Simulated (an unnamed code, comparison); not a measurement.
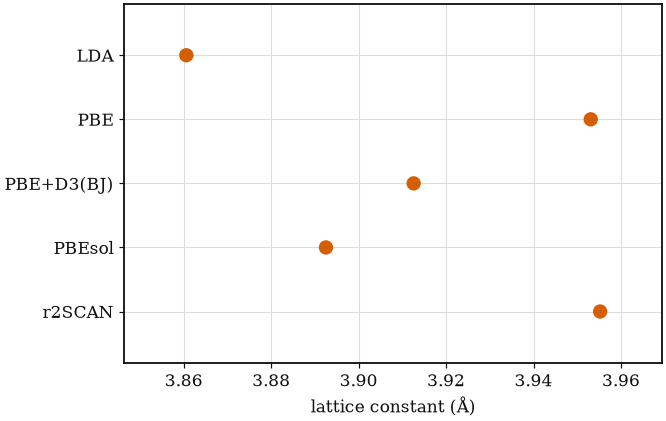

The plot gives the lattice constant a (I4/mmm, standard setting) of LaC₂ (tetragonal CaC2-type), space group I4/mmm (No. 139) by several levels of theory; the measured value is left out.

How it was computed, with the unnamed code: density functional and related methods for the ideal system with static nuclei, beside a published experiment.

The measurement: powder XRD, Cu K alpha1; impurity phase in La2C3 sample.

Settings: LDA: 420 eV, k mesh 16×16×16, own relaxed cell; PBE: 420 eV, k mesh 16×16×16, own relaxed cell; PBE+D3(BJ): 420 eV, k mesh 16×16×16, own relaxed cell; PBEsol: 420 eV, k mesh 16×16×16, own relaxed cell; r2SCAN: 500 eV, k mesh 16×16×16, own relaxed cell.

What does the experiment give, and which level comes nearest?

The measured value is 3.9323 ± 0.0006 Å. About equally near: PBE+D3(BJ); PBE; r2SCAN. From nearest to farthest: PBE+D3(BJ) 3.913 (−0.5 %); PBE 3.953 (+0.5 %); r2SCAN 3.955 (+0.6 %); PBEsol 3.893 (−1.0 %); LDA 3.861 (−1.8 %) (values in Å). The measurement lies within the span of the levels: LDA falls short and PBE overshoots, the usual pattern of over- and underbinding.

Caveats: about the measurement: minority impurity phase (under 15%) in La2C3 sample, from weak reflections; about the measurement and the calculation: same quantity of the same phase; LaC2 is a minority phase in the sample, but diffraction resolves its cell separately and it is the phase computed; runs made as convergence tests (coarser mesh, lower cutoff, thinner slab) are left out here.

Notes kept with the whole set of runs made for this paper; some concern runs or levels that aren't shown here:
- Warning in the output of PBE, cutoff lowered to 240 eV probe on 6×6×6, PBE, cutoff lowered to 240 eV prerelax on 8×8×8, PBE, cutoff lowered to 240 eV relax on 16×16×16, PBE, cutoff lowered to 240 eV tightm on 16×16×16, PBE, cutoff lowered to 240 eV eos on 16×16×16: Warning: basis.ecutwfc = 240 eV is below the records' recommended 420 eV, and the density's cutoff is lower with it unless basis.ecutrho_ratio is high enough to keep the records' density cutoff: compare with a run at a higher cutoff
- Cells, moduli and phonons were computed without spin-orbit coupling.
- The crystal is metallic or has a gap under 0.25 eV in these runs, so it is treated with smearing and without the long-range dipole term; phonons and elastic constants depend on mesh and smearing, which were not converged separately.
- The levels marked 'coarse k mesh' or 'cutoff lowered' are unconverged on purpose, to show what the saving costs.
- The runs used are flagged as follows: more bands were taken in during the run (r2SCAN elastic on 16×16×16, LDA elastic on 16×16×16, PBE, cutoff lowered to 240 eV tightm on 16×16×16, PBE, cutoff lowered to 240 eV eos on 16×16×16); the cutoff lies below the one recommended for the datasets (PBE, cutoff lowered to 240 eV probe on 6×6×6, PBE, cutoff lowered to 240 eV prerelax on 8×8×8, PBE, cutoff lowered to 240 eV relax on 16×16×16, PBE, cutoff lowered to 240 eV tightm on 16×16×16).
- The levels differ in their occupations: smearing of 0.15 eV for PBE, coarse k mesh, PBE, cutoff lowered to 240 eV, LDA, PBE, PBEsol, r2SCAN; smearing of 0.1 eV for PBE+D3(BJ), PBE, r2SCAN.

Time and hardware: 25 of the runs behind this (unnamed code; inputs of 3 atoms) took 0.87 s to 19 min of wall time each (median 54 s), on 1 to 2 threads of various AMD EPYC, Arm Neoverse and Intel Xeon processors (where recorded). For example: PBEsol single point, 0.91 s on one thread; LDA single point, 1.6 s on one thread; PBEsol cell relaxation (3 runs), 8 to 54 s each on one thread; r2SCAN cell relaxation, 98 s on 2 threads; LDA elastic-constant run, 10 min on one thread; r2SCAN elastic-constant run, 19 min on 2 threads. Launch command of the longest: `dft run input.yaml --threads 2 --pin off --max-ram 5120MiB --backend cpu --events-out ev --progress --plain --runs-dir out`. The times give a sense of scale, and aren't a controlled comparison. Some hosts were shared with other jobs. The unnamed code was a development build.
